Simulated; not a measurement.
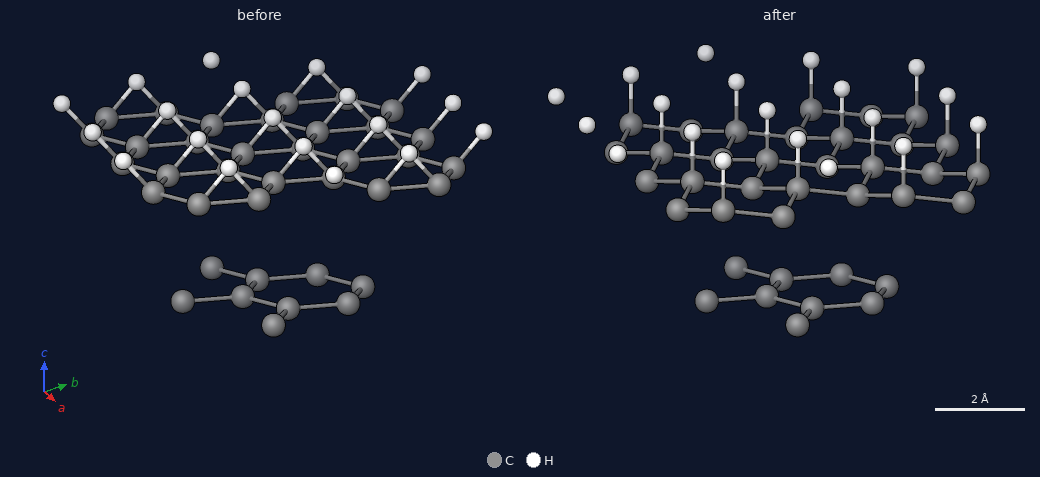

The structure of a slab of composition HC₆ (cut from the P6_3/mmc phase) before (left) and after (right) a constrained relaxation, at one scale.

A ball-and-stick model of the atoms within 5.0 Å of the atom that moves most (axes of the 3 × 3 repeat of the cell, outlined in the plane, without the vacuum), seen slightly off an axis.

Case: H put at a bridge C-C site. The slab is the (0 0 1) face of C with H on it. 2 atoms are held fixed.

These are results of DFT PBE+D3(BJ), scalar-relativistic, plane waves, PAW, not measurements. (plane-wave cutoff 420 eV; k-point mesh 12 × 12 × 1; occupations gaussian; smearing width 0.1 eV; no spin polarisation; dipole correction; atoms relaxed in a fixed cell; force threshold 0.03 eV/Å; at most 70 steps)

**What changed between the two?**

The atom that moves furthest is the H atom (0.65 Å at 70° to the normal (+c side)). Largest moves by element: H 0.65 Å, C 0.43 Å. The cell doesn't change. Near-neighbour distances that change, for instance: C–H 1.071 → 2.026 Å, C–H 1.071 → 1.174 Å, C–C 1.423 → 1.448 Å. Near contacts open: C–H (1.07 → 2.03 Å). Bond angles that change, for instance: C–C–H 109.4° → 100.6°, C–C–C 120.0° → 116.7°. The energy falls by 1.583 eV per cell of the calculation in 10 accepted moves (12 points after the start). Largest force component: 7.9 eV/Å at the start, 0.0065 eV/Å at the end. The line search rejected the trial step at point 10 of the run, counted from 0. 1 step only repeated the SCF at the same geometry. The run took about 2.7 core-minutes on a shared host.

Limits of the set-up: the periodic images lie only 2.5 Å apart, so the values are limited by the cell's size.
